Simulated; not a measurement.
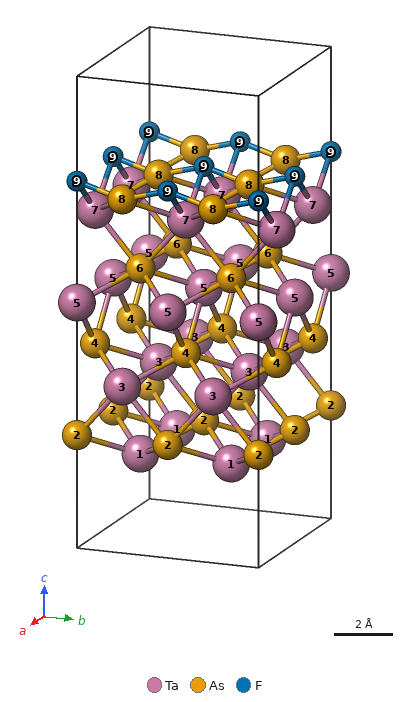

The structure as given in the input (ball-and-stick view of the 2 × 2 repeat of the cell, with the vacuum cut short, seen slightly off an axis; atoms are numbered from 1 in the order of the input). An atom can appear more than once, as a periodic image.

Run report: Ta₄As₄F, geometry relaxation (part 1 of 3)

Ta₄As₄F (slab, 9 atoms in the cell), computed with DFT PBEsol, scalar-relativistic, plane waves, PAW, no spin polarisation.

The structure derives from a Materials Project entry. The input holds or restrains some coordinates. Forces given for the steps count only the free coordinates. It belongs to a series of runs on one base structure; here: F put at a bridge As-As site. Figures and captions count atoms from 1; the log counts them from 0 in places.

### Input
```yaml
crystal:
  lattice:
    - [3.4287004764, 0.0, 0.0]
    - [0.0, 3.4287004764, 0.0]
    - [0.0, 0.0, 28.6361302641]
  atoms:
    - { symbol: Ta, position: [0.5, 0.5, 0.2968278158] }
    - { symbol: As, position: [0.0, 0.0, 0.3299828524] }
    - { symbol: Ta, position: [0.0, 0.5, 0.3979436468] }
    - { symbol: As, position: [0.5, 0.0, 0.4310986833] }
    - { symbol: Ta, position: [0.0, 0.0, 0.4986757696] }
    - { symbol: As, position: [0.5, 0.5, 0.5328060021] }
    - { symbol: Ta, position: [0.5, 0.0, 0.6008045045] }
    - { symbol: As, position: [0.0, 0.5, 0.6362953] }
    - { symbol: F, position: [1.0, 0.0, 0.6530573413] }
basis:
  ecutwfc: 420
kpoints:
  mp_grid: { grid: [8, 8, 1] }
hamiltonian:
  xc: pbesol
scf:
  occupations: { method: gaussian, width: 0.1 }
output:
  forces: true
  eigenvalues: true
  write_density: true
  write_potential: true
  elf: true
  volumetric_format: npy
relax:
  adjacent_minimum: "off"
  f_tol: 0.03
  max_steps: 70
  constraints: [{ sites: [0, 1, 2, 3] }]
efield:
  axis: 3
  dipole_correction: true
  ramp_width: 0.04
```

Launch command:
```bash
dft run input.yaml --threads 2 --pin off --max-ram 5120MiB --backend cpu --events-out ev --progress --plain --runs-dir out
```

### What the program printed
```
Engine: dft, x86_64-unknown-linux-gnu
Pseudopotentials: kind: paw
Pseudopotential: Ta, paw, valence charge 13, recommended cutoff 420 eV (normal), Ta.paw
Pseudopotential: As, paw, valence charge 15, recommended cutoff 420 eV (normal), As.paw
Pseudopotential: F, paw, valence charge 7, recommended cutoff 420 eV (normal), F.paw
Functional definition: PBEsol
  exchange = pbesol_x
  correlation = pbesol_c
Crystal: 9 atoms, lattice volume = 336.646 Å³
Basis set: ecut = 420 eV, 6579 PW (Γ), exchange–correlation on 48×48×384 points (8 copies of the dense FFT grid, shifted against one another)
Bands: 72, of which v1, the nominal top of the filled ones, is band 60 counted from 1 (59 counted from 0)
Symmetry: 4 space group operations
Space group: Pmm2 (ITA 25), of the structure as read, at distance tolerance 7.0e-5 Å
k-points: 25 of 64
Non-local potential: Ta, projectors of the file, l = 0: 3, l = 1: 2, l = 2: 2, l = 3: 1
Non-local potential: As, projectors of the file, l = 0: 2, l = 1: 2, l = 2: 3, l = 3: 1
Non-local potential: F, projectors of the file, l = 0: 2, l = 1: 2, l = 2: 1
PAW form: soft (Blöchl's): semilocal exchange-correlation on the pseudo side does not see the compensation charge
PAW frozen core: Ta, regenerated for the run's functional, and the local potential with it (the file was generated under x = pbe(κ = 0.804, μ = 0.2195149727645171), c = pbe(β = 0.06672455060314922))
PAW frozen core: As, regenerated for the run's functional, and the local potential with it (the file was generated under x = pbe(κ = 0.804, μ = 0.2195149727645171), c = pbe(β = 0.06672455060314922))
PAW frozen core: F, regenerated for the run's functional, and the local potential with it (the file was generated under x = pbe(κ = 0.804, μ = 0.2195149727645171), c = pbe(β = 0.06672455060314922))
PAW one-centre angular grid: Ta, 590 points (default); XC on 64 Gauss nodes
PAW one-centre angular grid: As, 590 points (default); XC on 64 Gauss nodes
PAW one-centre angular grid: F, 110 points (default); XC on 64 Gauss nodes
Initial density: superposition of atomic densities (neutral atoms: chi_scale 0, normalization atom), corrected by the library's trained network
Initial wavefunctions: pseudopotential atomic-orbital guess
Functional: x = pbesol(κ = 0.804, μ = 0.12345679012345678), c = pbesol(β = 0.046)
SCF iter   1: F=—  HF=-59275.122662 eV  |F-HF|=—  |Δ(HF+E_count)|=         —  Δρ=1.07e-2  dr2=9.92e0  ethr=1.77e-3  p=0.033 e·Å  D=1.77e-2 V/Å  ΔV_dip=-0.51 eV  dr2_dipole=5.65e0  V_vac-E_F(+/−)=3.69/4.20 eV  ⟨swp⟩=7.6  Hψ=7316  notcnv=0
efield: sawtooth ramp at fractional position 0.9549 (placed from the atoms, in the widest stretch of the axis that holds none; the zero of the levels goes with the place), width 0.0400; the density the first Hamiltonian is built on has a dipole p = 0.033 e·Å; the dipole correction subtracts the counter field D = 1.77e-2 V/Å, which shifts the + side's vacuum level by -0.51 eV against the − side's; the planar-averaged density in the ramp window peaks in size at 1.4e-5 e/Å³
preconditioner: auto → LDOS  [metal: Δε(μ)=0.030 eV  Ē_g=7.728 eV  σ=0.100 eV  W_gap=0.17  n_scr=72 (ndim 8)  ℏωp=13.6 eV  f_vac=0.535  D(μ)=6.25/eV (n_scr^D=20)  β→1.0]
SCF iter   2: F=—  HF=-59275.010703 eV  |F-HF|=—  |Δ(HF+E_count)|=   1.12e-1  Δρ=5.00e-3  dr2=3.02e-1  ethr=1.77e-3  p=0.058 e·Å  D=3.11e-2 V/Å  ΔV_dip=-0.89 eV  dr2_dipole=1.61e-2  V_vac-E_F(+/−)=3.56/4.45 eV  ⟨swp⟩=2.1  Hψ=2258  notcnv=0  defer=80
SCF iter   3: F=—  HF=-59275.006791 eV  |F-HF|=—  |Δ(HF+E_count)|=   3.91e-3  Δρ=4.62e-3  dr2=5.45e-1  ethr=2.53e-4  p=0.030 e·Å  D=1.64e-2 V/Å  ΔV_dip=-0.47 eV  dr2_dipole=2.86e-1  V_vac-E_F(+/−)=4.01/4.48 eV  ⟨swp⟩=2.9  Hψ=3377  notcnv=0  defer=99  recentre
SCF iter   4: F=—  HF=-59274.977204 eV  |F-HF|=—  |Δ(HF+E_count)|=   2.96e-2  Δρ=1.07e-3  dr2=2.63e-2  ethr=2.53e-4  p=0.050 e·Å  D=2.68e-2 V/Å  ΔV_dip=-0.77 eV  dr2_dipole=1.15e-2  V_vac-E_F(+/−)=3.76/4.53 eV  ⟨swp⟩=2.0  Hψ=2607  notcnv=0  defer=88
SCF iter   5: F=—  HF=-59274.976703 eV  |F-HF|=—  |Δ(HF+E_count)|=   5.01e-4  Δρ=2.03e-4  dr2=2.19e-4  ethr=2.21e-5  p=0.049 e·Å  D=2.63e-2 V/Å  ΔV_dip=-0.75 eV  dr2_dipole=3.10e-5  V_vac-E_F(+/−)=3.78/4.53 eV  ⟨swp⟩=2.1  Hψ=2069  notcnv=0  defer=88
SCF iter   6: F=—  HF=-59274.976968 eV  |F-HF|=—  |Δ(HF+E_count)|=   2.65e-4  Δρ=5.28e-5  dr2=5.05e-5  ethr=1.84e-7  p=0.050 e·Å  D=2.68e-2 V/Å  ΔV_dip=-0.77 eV  dr2_dipole=3.31e-5  V_vac-E_F(+/−)=3.78/4.54 eV  ⟨swp⟩=2.6  Hψ=2369  notcnv=0  defer=86
SCF iter   7: F=-59274.976972 eV  HF=-59274.976974 eV  |F-HF|=1.40e-6  |Δ(HF+E_count)|=   6.28e-6  Δρ=2.36e-5  dr2=5.20e-6  ethr=1.89e-8  p=0.050 e·Å  D=2.71e-2 V/Å  ΔV_dip=-0.78 eV  dr2_dipole=5.00e-8  V_vac-E_F(+/−)=3.77/4.55 eV  ⟨swp⟩=21.6  Hψ=19790  notcnv=0
SCF 1 converged in 7 iterations: F = -59274.976972 eV  dr2 = 5.20e-6
  greatest PAW one-centre occupation: 1.000 electrons in one spin orbital (limit 2), on the As atom at site 7 (counted from 0), in its partial waves of l = 2
relax step   1: F+E_penalty+E_count = -59274.97697238 eV  Δ(F+E_penalty+E_count) = +0.000e0 eV  max|allowed force component| = 5.316e0 eV/Å  Δτ_max = 0.0000 Å  (7 SCF iters, dr2 threshold 2.25e-5 eV, accepted)
Initial density: handed on by an earlier stage of this run
Initial wavefunctions: those handed on with the density
iter 1 solved again at ethr=1.02e-3 eV; its pass at ethr=3.10e-3 eV (dr2=1.22e0 eV) is discarded
SCF iter   1: F=—  HF=-59276.226353 eV  |F-HF|=—  |Δ(HF+E_count)|=         —  Δρ=9.56e-3  dr2=1.22e0  ethr=1.02e-3  p=0.050 e·Å  D=2.71e-2 V/Å  ΔV_dip=-0.78 eV  dr2_dipole=4.86e-1  V_vac-E_F(+/−)=3.83/4.61 eV  ⟨swp⟩=1.2  Hψ=6388  notcnv=0  defer=64
efield: sawtooth ramp at fractional position 0.9549 (handed on by an earlier solve), width 0.0400; the density the first Hamiltonian is built on has a dipole p = 0.050 e·Å; the dipole correction subtracts the counter field D = 2.71e-2 V/Å, which shifts the + side's vacuum level by -0.78 eV against the − side's; the planar-averaged density in the ramp window peaks in size at 1.2e-6 e/Å³
preconditioner: auto → LDOS  [metal: Δε(μ)=0.016 eV  Ē_g=7.639 eV  σ=0.100 eV  W_gap=0.09  n_scr=72 (ndim 8)  ℏωp=13.6 eV  f_vac=0.533  D(μ)=5.65/eV (n_scr^D=14)  β→1.0]
SCF iter   2: F=—  HF=-59276.181160 eV  |F-HF|=—  |Δ(HF+E_count)|=   4.52e-2  Δρ=3.90e-3  dr2=1.77e-1  ethr=1.02e-3  p=0.055 e·Å  D=2.94e-2 V/Å  ΔV_dip=-0.84 eV  dr2_dipole=6.02e-3  V_vac-E_F(+/−)=3.70/4.54 eV  ⟨swp⟩=2.7  Hψ=2428  notcnv=0  defer=64
SCF iter   3: F=—  HF=-59276.164696 eV  |F-HF|=—  |Δ(HF+E_count)|=   1.65e-2  Δρ=2.13e-3  dr2=3.37e-2  ethr=1.49e-4  p=0.038 e·Å  D=2.07e-2 V/Å  ΔV_dip=-0.59 eV  dr2_dipole=1.66e-3  V_vac-E_F(+/−)=3.95/4.54 eV  ⟨swp⟩=2.4  Hψ=3620  notcnv=0  defer=80
SCF iter   4: F=—  HF=-59276.158067 eV  |F-HF|=—  |Δ(HF+E_count)|=   6.63e-3  Δρ=4.01e-4  dr2=8.14e-4  ethr=2.84e-5  p=0.048 e·Å  D=2.55e-2 V/Å  ΔV_dip=-0.73 eV  dr2_dipole=1.21e-9  V_vac-E_F(+/−)=3.81/4.54 eV  ⟨swp⟩=2.8  Hψ=3369  notcnv=0  defer=80
SCF iter   5: F=—  HF=-59276.158107 eV  |F-HF|=—  |Δ(HF+E_count)|=   3.98e-5  Δρ=1.66e-4  dr2=7.80e-5  ethr=8.40e-8  p=0.047 e·Å  D=2.52e-2 V/Å  ΔV_dip=-0.72 eV  dr2_dipole=5.87e-7  V_vac-E_F(+/−)=3.82/4.54 eV  ⟨swp⟩=21.1  Hψ=21161  notcnv=0
SCF iter   6: F=-59276.158122 eV  HF=-59276.158121 eV  |F-HF|=8.45e-7  |Δ(HF+E_count)|=   1.36e-5  Δρ=3.22e-5  dr2=5.20e-6  ethr=6.56e-8  p=0.047 e·Å  D=2.54e-2 V/Å  ΔV_dip=-0.73 eV  dr2_dipole=4.22e-7  V_vac-E_F(+/−)=3.81/4.54 eV  ⟨swp⟩=17.7  Hψ=20061  notcnv=0
SCF 2 converged in 6 iterations: F = -59276.158122 eV  dr2 = 5.20e-6
  greatest PAW one-centre occupation: 1.000 electrons in one spin orbital (limit 2), on the Ta atom at site 4 (counted from 0), in its partial waves of l = 0
relax step   2: F+E_penalty+E_count = -59276.15812163 eV  Δ(F+E_penalty+E_count) = -1.181e0 eV  max|allowed force component| = 5.208e0 eV/Å  Δτ_max = 0.1918 Å  (6 SCF iters, dr2 threshold 1.00e-4 eV, accepted)
SCF iter   1: F=—  HF=-59277.496035 eV  |F-HF|=—  |Δ(HF+E_count)|=         —  Δρ=1.10e-2  dr2=5.06e0  ethr=3.10e-3  p=0.047 e·Å  D=2.54e-2 V/Å  ΔV_dip=-0.73 eV  dr2_dipole=3.14e0  V_vac-E_F(+/−)=3.93/4.65 eV  ⟨swp⟩=3.8  Hψ=4086  notcnv=0  defer=43
efield: sawtooth ramp at fractional position 0.9549 (handed on by an earlier solve), width 0.0400; the density the first Hamiltonian is built on has a dipole p = 0.047 e·Å; the dipole correction subtracts the counter field D = 2.54e-2 V/Å, which shifts the + side's vacuum level by -0.73 eV against the − side's; the planar-averaged density in the ramp window peaks in size at 8.7e-7 e/Å³
preconditioner: auto → LDOS  [metal: Δε(μ)=0.034 eV  Ē_g=7.497 eV  σ=0.100 eV  W_gap=0.19  n_scr=72 (ndim 8)  ℏωp=13.6 eV  f_vac=0.532  D(μ)=5.69/eV (n_scr^D=14)  β→1.0]
SCF iter   2: F=—  HF=-59277.339204 eV  |F-HF|=—  |Δ(HF+E_count)|=   1.57e-1  Δρ=4.03e-3  dr2=4.09e-2  ethr=3.10e-3  p=-0.004 e·Å  D=-1.94e-3 V/Å  ΔV_dip=0.06 eV  dr2_dipole=6.27e-4  V_vac-E_F(+/−)=4.65/4.59 eV  ⟨swp⟩=1.8  Hψ=2149  notcnv=0  defer=53
SCF iter   3: F=—  HF=-59277.359003 eV  |F-HF|=—  |Δ(HF+E_count)|=   1.98e-2  Δρ=1.40e-3  dr2=9.68e-3  ethr=3.43e-5  p=-0.008 e·Å  D=-4.11e-3 V/Å  ΔV_dip=0.12 eV  dr2_dipole=1.49e-3  V_vac-E_F(+/−)=4.66/4.55 eV  ⟨swp⟩=2.8  Hψ=3558  notcnv=0  defer=84
SCF iter   4: F=—  HF=-59277.357607 eV  |F-HF|=—  |Δ(HF+E_count)|=   1.40e-3  Δρ=5.33e-4  dr2=2.62e-3  ethr=8.14e-6  p=-0.006 e·Å  D=-3.10e-3 V/Å  ΔV_dip=0.09 eV  dr2_dipole=2.09e-4  V_vac-E_F(+/−)=4.64/4.55 eV  ⟨swp⟩=2.7  Hψ=3191  notcnv=0  defer=81
SCF iter   5: F=—  HF=-59277.357564 eV  |F-HF|=—  |Δ(HF+E_count)|=   4.31e-5  Δρ=2.79e-4  dr2=2.88e-4  ethr=2.20e-6  p=-0.008 e·Å  D=-4.20e-3 V/Å  ΔV_dip=0.12 eV  dr2_dipole=2.68e-8  V_vac-E_F(+/−)=4.67/4.55 eV  ⟨swp⟩=2.4  Hψ=3106  notcnv=0  defer=80
SCF iter   6: F=-59277.357626 eV  HF=-59277.357660 eV  |F-HF|=3.39e-5  |Δ(HF+E_count)|=   9.53e-5  Δρ=9.87e-5  dr2=7.82e-5  ethr=8.40e-8  p=-0.009 e·Å  D=-4.58e-3 V/Å  ΔV_dip=0.13 eV  dr2_dipole=3.45e-6  V_vac-E_F(+/−)=4.67/4.54 eV  ⟨swp⟩=20.8  Hψ=20267  notcnv=0
SCF 3 converged in 6 iterations: F = -59277.357626 eV  dr2 = 7.82e-5
relax step   3: F+E_penalty+E_count = -59277.35762583 eV  Δ(F+E_penalty+E_count) = -1.200e0 eV  max|allowed force component| = 3.975e0 eV/Å  Δτ_max = 0.1936 Å  (6 SCF iters, dr2 threshold 1.00e-4 eV, accepted)
iter 1 solved again at ethr=2.06e-3 eV; its pass at ethr=3.10e-3 eV (dr2=2.45e0 eV) is discarded
SCF iter   1: F=—  HF=-59278.539981 eV  |F-HF|=—  |Δ(HF+E_count)|=         —  Δρ=1.18e-2  dr2=2.46e0  ethr=2.06e-3  p=-0.009 e·Å  D=-4.58e-3 V/Å  ΔV_dip=0.13 eV  dr2_dipole=1.42e0  V_vac-E_F(+/−)=4.74/4.60 eV  ⟨swp⟩=1.1  Hψ=6186  notcnv=0  defer=68
efield: sawtooth ramp at fractional position 0.9549 (handed on by an earlier solve), width 0.0400; the density the first Hamiltonian is built on has a dipole p = -0.009 e·Å; the dipole correction subtracts the counter field D = -4.58e-3 V/Å, which shifts the + side's vacuum level by +0.13 eV against the − side's; the planar-averaged density in the ramp window peaks in size at 2.5e-6 e/Å³
preconditioner: auto → LDOS  [metal: Δε(μ)=0.050 eV  Ē_g=7.328 eV  σ=0.100 eV  W_gap=0.27  n_scr=72 (ndim 8)  ℏωp=13.6 eV  f_vac=0.531  D(μ)=5.23/eV (n_scr^D=14)  β→1.0]
SCF iter   2: F=—  HF=-59278.325464 eV  |F-HF|=—  |Δ(HF+E_count)|=   2.15e-1  Δρ=4.25e-3  dr2=2.44e-1  ethr=2.06e-3  p=-0.107 e·Å  D=-5.78e-2 V/Å  ΔV_dip=1.65 eV  dr2_dipole=8.85e-2  V_vac-E_F(+/−)=6.24/4.58 eV  ⟨swp⟩=2.7  Hψ=2275  notcnv=0  defer=68
SCF iter   3: F=—  HF=-59278.354271 eV  |F-HF|=—  |Δ(HF+E_count)|=   2.88e-2  Δρ=2.67e-3  dr2=8.57e-2  ethr=2.05e-4  p=-0.111 e·Å  D=-5.96e-2 V/Å  ΔV_dip=1.71 eV  dr2_dipole=1.61e-4  V_vac-E_F(+/−)=6.26/4.55 eV  ⟨swp⟩=2.6  Hψ=2840  notcnv=0  defer=103
SCF iter   4: F=—  HF=-59278.339140 eV  |F-HF|=—  |Δ(HF+E_count)|=   1.51e-2  Δρ=5.67e-4  dr2=4.14e-3  ethr=7.20e-5  p=-0.115 e·Å  D=-6.18e-2 V/Å  ΔV_dip=1.77 eV  dr2_dipole=7.76e-4  V_vac-E_F(+/−)=6.32/4.55 eV  ⟨swp⟩=2.9  Hψ=2684  notcnv=0  defer=103
SCF iter   5: F=—  HF=-59278.339478 eV  |F-HF|=—  |Δ(HF+E_count)|=   3.38e-4  Δρ=1.54e-4  dr2=1.11e-4  ethr=3.48e-6  p=-0.116 e·Å  D=-6.21e-2 V/Å  ΔV_dip=1.78 eV  dr2_dipole=2.61e-5  V_vac-E_F(+/−)=6.32/4.55 eV  ⟨swp⟩=3.0  Hψ=2698  notcnv=0  defer=99
SCF iter   6: F=—  HF=-59278.339648 eV  |F-HF|=—  |Δ(HF+E_count)|=   1.69e-4  Δρ=3.89e-5  dr2=5.87e-6  ethr=9.33e-8  p=-0.116 e·Å  D=-6.22e-2 V/Å  ΔV_dip=1.78 eV  dr2_dipole=7.55e-7  V_vac-E_F(+/−)=6.33/4.54 eV  ⟨swp⟩=2.8  Hψ=2528  notcnv=0  defer=99
SCF iter   7: F=-59278.339659 eV  HF=-59278.339658 eV  |F-HF|=8.67e-7  |Δ(HF+E_count)|=   1.04e-5  Δρ=1.07e-5  dr2=6.26e-7  ethr=4.94e-9  p=-0.116 e·Å  D=-6.22e-2 V/Å  ΔV_dip=1.78 eV  dr2_dipole=1.46e-7  V_vac-E_F(+/−)=6.33/4.54 eV  ⟨swp⟩=22.5  Hψ=20391  notcnv=0
SCF 4 converged in 7 iterations: F = -59278.339659 eV  dr2 = 6.26e-7
relax step   4: F+E_penalty+E_count = -59278.33965910 eV  Δ(F+E_penalty+E_count) = -9.820e-1 eV  max|allowed force component| = 1.326e0 eV/Å  Δτ_max = 0.1950 Å  (7 SCF iters, dr2 threshold 1.00e-4 eV, accepted)
iter 1 solved again at ethr=9.40e-4 eV; its pass at ethr=3.10e-3 eV (dr2=1.12e0 eV) is discarded
```

Time and hardware: the PBEsol relaxation behind this (9 atoms in its input) took 9 min on 2 threads of Intel Xeon at 2.5 GHz (Skylake/Cascade Lake), with a peak memory of 0.89 GiB. The host was shared with other jobs. The program was a development build.
